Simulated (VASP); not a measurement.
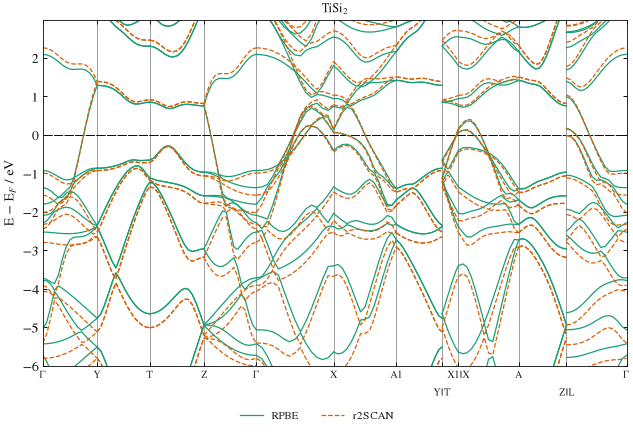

Band structures of TiSi$_{2}$, space group Fddd (No. 70), 6 atoms in the primitive cell (a = 5.93 Å, b = 4.89 Å, c = 4.76 Å, α = 75.79°, β = 53.07°, γ = 51.14°), by two methods on the same cell. Each is counted from its own Fermi level.

Q: What changes from one method to the other?

A: Both give a metal. Levels within 1 eV of the Fermi level differ by 0.05 eV on average and by 0.12 eV at most (between Γ and X). Filled levels 1 to 5 eV under it lie 0.20 eV deeper on average in r2SCAN than in RPBE.

Settings. RPBE: VASP PAW PBE potentials, release 64 (Ti_sv, Si), no spin polarisation, no spin-orbit coupling, 7×7×7 k mesh, 520 eV cutoff, Fermi-Dirac smearing of 0.05 eV (VASP 6.6.1). r2SCAN: VASP PAW PBE potentials, release 64 (Ti_sv, Si), no spin polarisation, no spin-orbit coupling, 7×7×7 k mesh, 520 eV cutoff, Fermi-Dirac smearing of 0.05 eV (VASP).

In reduced coordinates of the cell that was run, Y is (0.5, 0, 0.5), T is (1, 0.5, 0.5), Z is (0.5, 0.5, 0), X is (0, 0.413, 0.413), A1 is (0.5, 0.244, 0.744), X1 is (1, 0.587, 0.587), A is (0.5, 0.756, 0.256) and L is (0.5, 0.5, 0.5). The PAW data sets were made with another functional. The cell is a database's computed one.

Wall time of the runs with 6 atoms in the input: RPBE band structure, 3 min on one MPI rank of Intel Xeon 6975P-C (Granite Rapids); r2SCAN band structure, 40 min on one MPI rank of Intel Xeon Platinum 8375C (Ice Lake). Launch command: `mpirun -np 1 vasp_std > vasp.out`. The times give a sense of scale, and aren't a controlled comparison. The hosts were shared, so the times are rough.
